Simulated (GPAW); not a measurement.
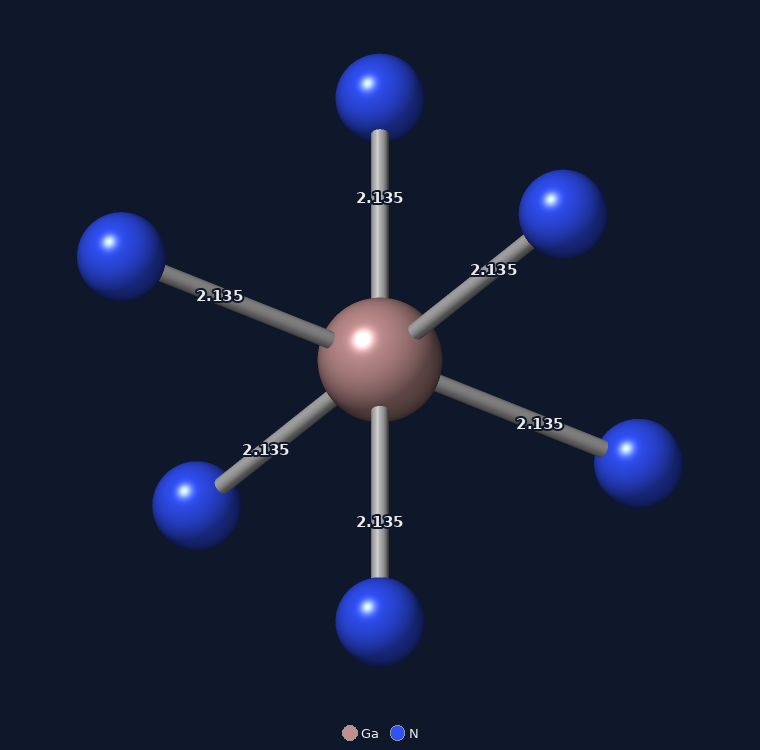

The surroundings of site Ga1 (at 0.000, 0.000, 0.000) in GaN (Fm-3m, No. 225), with bond lengths in Å.

Origin of the cell: a cell listed in the Materials Project, as set up for an electronic-structure calculation.

```
Ga N
1.0
     4.27047    0.00000    0.00000
     0.00000    4.27047    0.00000
     0.00000    0.00000    4.27047
Ga N
4 4
Direct
  0.00000 0.00000 0.00000
  0.00000 0.50000 0.50000
  0.50000 0.00000 0.50000
  0.50000 0.50000 0.00000
  0.50000 0.00000 0.00000
  0.50000 0.50000 0.50000
  0.00000 0.00000 0.50000
  0.00000 0.50000 0.00000
```

Bond valence s = exp((R0 − d)/b), R0 fitted to published crystal structures with b = 0.37 Å; R0 in Å: Ga3+–N 1.897.

Calculate the bond-valence sum of Ga1 from the bonds drawn.

6 × 0.526 = 3.15 v.u., against a formal valence of 3: overbonded (bonds short for this ion) by 0.15.

And over the whole structure?

| site | x, y, z | formal valence | bond-valence sum | difference |
| --- | --- | --- | --- | --- |
| Ga1 | 0.000, 0.000, 0.000 | +3 | 3.22 | 0.22 |
| N1 | 0.500, 0.000, 0.000 | −3 | 3.22 | 0.22 |

These sums include all anions within 5 Å. The global instability index (root mean square of the differences over all atoms) is 0.22 v.u.: above 0.2, which by the usual rule of thumb marks a strained structure, or a parameter that doesn't suit the bond. The cell was not relaxed for this table, and a volume that is off by a few per cent shifts all sums together.

Run time: the PBE single point behind this (2 atoms in its input) took 11 s on one thread of Arm Neoverse V1. The host was shared, so the time is rough.
